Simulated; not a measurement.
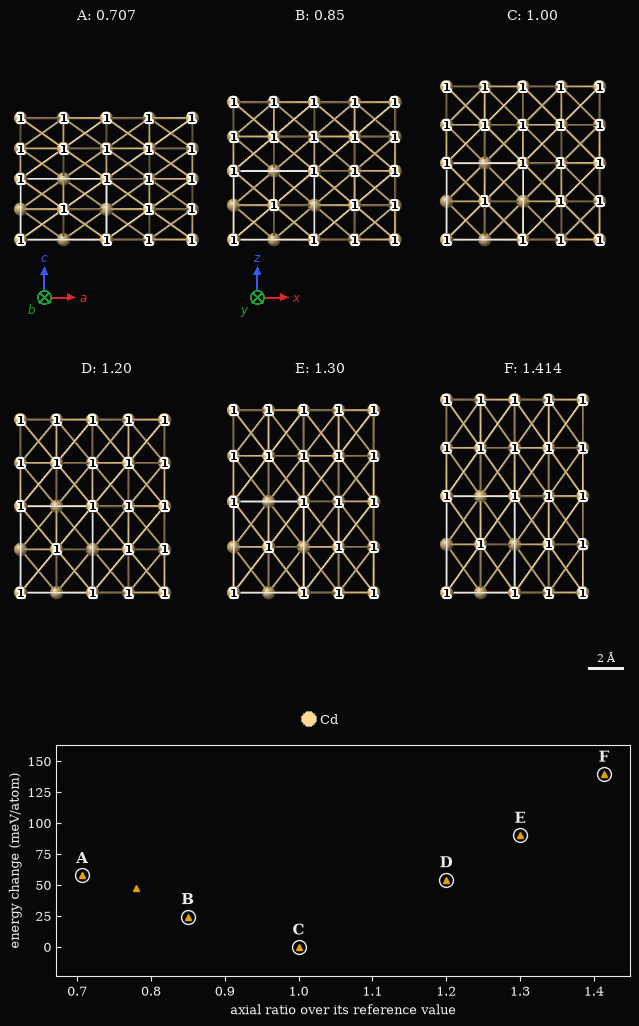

Crystalline Cd (Fm-3m): the ratio of the cell's length along z to its lengths across, counted as 1 for the reference, is changed at fixed volume (a tetragonal or Bain path), with the atoms kept at their fractional coordinates. x, y and z are the Cartesian axes of the input. The lettered frames are marked on the plot. A ball-and-stick model of the conventional cell (4 times the calculation's cell), repeated 2 × 1 × 2 with one cell outlined, seen along the b axis. Lengths and directions refer to the drawn axes.

Method: DFT PBEsol, scalar-relativistic, plane waves, PAW. Set-up: plane-wave cutoff 420 eV; k-point mesh 20 × 20 × 20; occupations gaussian; smearing width 0.15 eV; no spin polarisation. Energies (free energies at the smearing named) are counted from the cell as listed in its source, which wasn't relaxed.

### Read off the main features of the energy profile.

Of the computed points the lowest is at the relative ratio 1.00, 0.0 meV/atom. The unrelaxed reference is under a pressure of −2.2 GPa. The distortion takes the space group from Fm-3m to I4/mmm, except for Im-3m at 0.707. At the relative ratio 1.414 the cell of the drawing goes a 4.436 → 3.952 Å, b 4.436 → 3.952 Å, c 4.436 → 5.589 Å.

Cost: 7 of the runs behind this (PBEsol single point) took 2.8 to 7.1 s of wall time each (median 7 s), on one thread (processor not recorded). The program was a development build.
